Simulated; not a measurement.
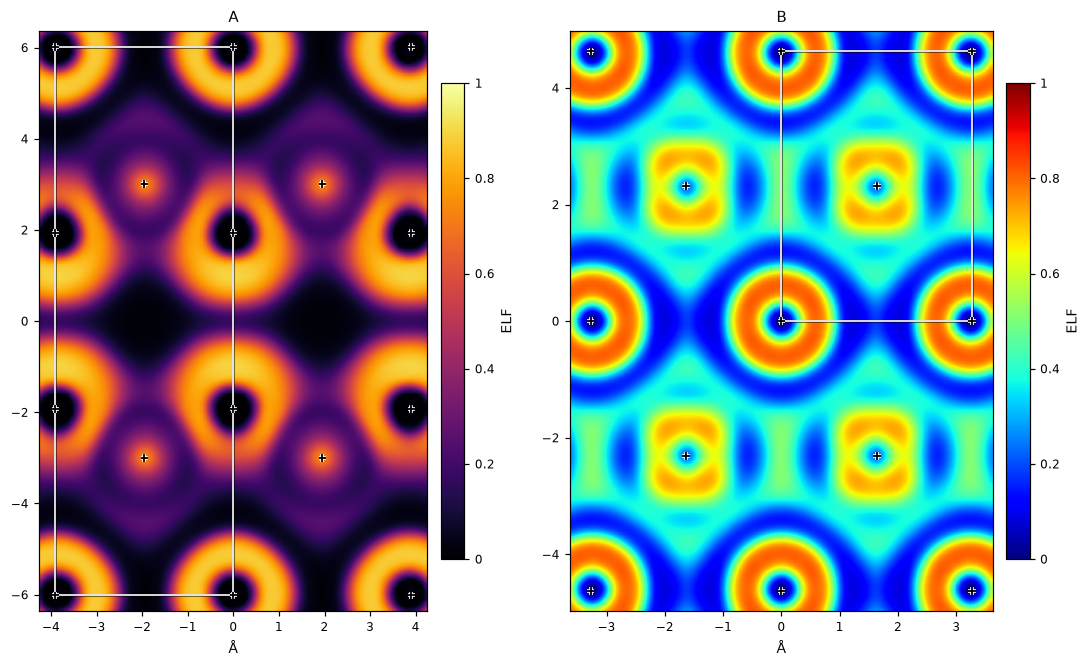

The ELF of 2 systems, each on a plane through atoms (crosses mark nuclei in the plane).

Theory: DFT r2SCAN, scalar-relativistic, plane waves, PAW.

System 1: ZrOs, the (110) plane of the conventional cell. Space group Pm-3m; computed without spin polarisation.

System 2: BaNi₂P₂, the (100) plane of the conventional cell. Space group I4/mmm; a cell that goes back to a database of computed crystals (as listed there, or changed since), not necessarily the ambient phase; computed without spin polarisation.

```
Ba Ni P
1.0
     3.90547    0.00000    0.00000
     0.00000    3.90547    0.00000
     0.00000    0.00000   12.03086
Ba Ni P
2 4 4
Direct
  0.00000 0.00000 0.00000
  0.50000 0.50000 0.50000
  0.00000 0.50000 0.25000
  0.50000 0.00000 0.75000
  0.50000 0.00000 0.25000
  0.00000 0.50000 0.75000
  0.50000 0.50000 0.16016
  0.00000 0.00000 0.66016
  0.00000 0.00000 0.33984
  0.50000 0.50000 0.83984
```

Match each panel to its system.

Answer. Panel A is system 2, BaNi₂P₂: the plane holds Ba, Ni and P. Ni–P (2.23 Å): the ELF peaks at about 0.80 in the valence shell of P, 0.8 Å from its nucleus, and is about 0.50 at the midpoint. Panel B is system 1, ZrOs: the plane holds Zr and Os. Zr–Os (2.83 Å): the ELF is about 0.30 at the midpoint; no localised pair shows between them.

Of two timed runs behind this (r2SCAN cell relaxation; inputs of 2 to 5 atoms), the shorter needed 77 s of wall time and the longer 2.9 min, on 1 to 2 threads of Arm Neoverse N1 or Arm Neoverse V2. Launch command of the longer: `dft run input.yaml --threads 2 --pin off --max-ram 5120MiB --backend cpu --events-out ev --progress --plain --runs-dir out`. The hosts were shared with other jobs. The program was a development build.
